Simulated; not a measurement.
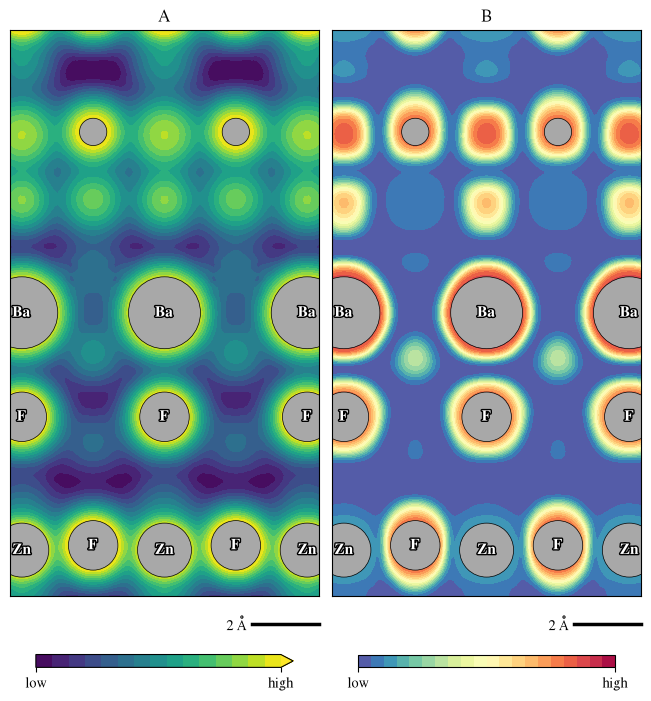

BaZnF$_{4}$: 2 fields on the (011̄) plane of the conventional cell, with unlabelled colour scales. Grey discs cover the atomic cores.

Space group Cmc2₁.

Computed with DFT PBE, scalar-relativistic, plane waves, PAW.

```
Ba Zn F
1.0
     4.23063    0.00000    0.00000
     0.00000   14.93148    0.00000
     0.00000    0.00000    5.94770
Ba Zn F
4 4 16
Direct
  0.00000 0.84962 0.45516
  0.50000 0.34962 0.45516
  0.00000 0.15038 0.95516
  0.50000 0.65038 0.95516
  0.00000 0.41472 0.99895
  0.50000 0.91472 0.99895
  0.00000 0.58528 0.49895
  0.50000 0.08528 0.49895
  0.00000 0.30161 0.19322
  0.50000 0.80161 0.19322
  0.00000 0.69839 0.69322
  0.50000 0.19839 0.69322
  0.00000 0.33628 0.72543
  0.50000 0.83628 0.72543
  0.00000 0.66372 0.22543
  0.50000 0.16372 0.22543
  0.00000 0.46845 0.33451
  0.50000 0.96845 0.33451
  0.00000 0.53155 0.83451
  0.50000 0.03155 0.83451
  0.00000 0.92132 0.02105
  0.50000 0.42132 0.02105
  0.00000 0.07868 0.52105
  0.50000 0.57868 0.52105
```

Question: Which field does each panel show? The fields are: electron localisation function and valence pseudo-density.

Answer: Panel A: valence pseudo-density. Panel B: electron localisation function. From the grid: Zn–F (2.12 Å): ρ is about 0.36 e/Å³ halfway; the ELF peaks at about 0.80 in the valence shell of F, 0.6 Å from its nucleus, and drops to about 0.10 between the two atoms; no shared electron pair shows on this line.

Time and hardware: the PBE cell relaxation behind this (12 atoms in its input) took 13 min (wall time) on one thread of Arm Neoverse V1, with a peak memory of 0.65 GiB. Command: `dft run input.yaml --threads 1 --pin off --max-ram 2560MiB --backend cpu --events-out ev --progress --plain --runs-dir out`. The host was shared with other jobs. The program was a development build.
